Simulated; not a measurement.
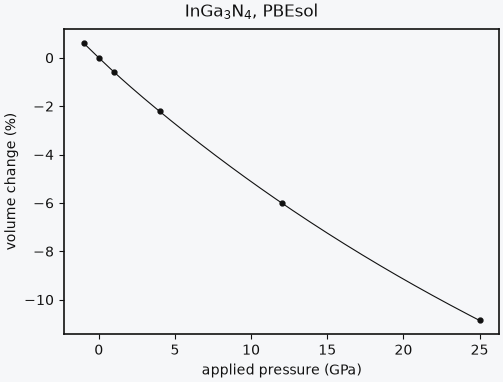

The picture above shows the volume change against applied pressure for InGa₃N₄, space group P3m1 (No. 156).

The given structure:
```cif
data_structure
_symmetry_space_group_name_H-M 'P 1'
_symmetry_Int_Tables_number 1
_cell_length_a 3.2640
_cell_length_b 3.2640
_cell_length_c 10.7134
_cell_angle_alpha 90.000
_cell_angle_beta 90.000
_cell_angle_gamma 120.000
_cell_volume 98.85
loop_
_atom_site_label
_atom_site_type_symbol
_atom_site_fract_x
_atom_site_fract_y
_atom_site_fract_z
_atom_site_occupancy
In1 In 0.00000 0.00000 0.99790 1
Ga1 Ga 0.66667 0.33333 0.25940 1
Ga2 Ga 0.66667 0.33333 0.73800 1
Ga3 Ga 0.00000 0.00000 0.49860 1
N1 N 0.66667 0.33333 0.07980 1
N2 N 0.66667 0.33333 0.55610 1
N3 N 0.00000 0.00000 0.31670 1
N4 N 0.00000 0.00000 0.79540 1
```

Computed with an electronic-structure code: volume, enthalpy and cell of a crystal along a series of hydrostatic pressures at zero temperature, keeping its symmetry; changes are against the given cell; the k mesh follows the cell and the gap; plane waves with PAW datasets, Γ-centred k mesh. Level: PBEsol, no spin polarisation.

| setting | value |
| --- | --- |
| wave cutoff | 420 eV |
| occupations | Gaussian |
| k mesh at zero pressure | 12×12×4 |
| smearing width at zero pressure | 0.02 eV |

From this curve and the settings, what does the calculation give for the band gap, change of a and change of c at the same points?

The band gap stays open and runs from 0.662 eV at applied pressure −1 GPa to 1.035 eV at 25 GPa. The change of a falls from 0.22 % at applied pressure −1 GPa to −4.01 % at 25 GPa. The change of c falls from 0.18 % at applied pressure −1 GPa to −3.26 % at 25 GPa.

```tsv
applied pressure (GPa)	band gap (eV)	change of a (%)	change of c (%)
-1	0.662	0.22	0.18
0	0.683	0.00	0.00
1	0.703	-0.21	-0.18
4	0.760	-0.78	-0.68
12	0.882	-2.16	-1.80
25	1.035	-4.01	-3.26
```

Caveats: a crossing between the sampled k points may be missed.

Timing: 6 timed runs behind this (inputs of 8 atoms) needed 19 to 57 s of wall time each (median 25 s), on 2 to 4 threads of Arm Neoverse V1 or Intel Xeon 6975P-C (Granite Rapids). Among them: PBEsol cell relaxation, 57 s on 4 threads. Launch command of the longest: `dft run input.yaml --threads 4 --pin off --max-ram 9216MiB --backend cpu --events-out ev --progress --plain --runs-dir out`. The hosts were shared with other jobs. The program was a development build.
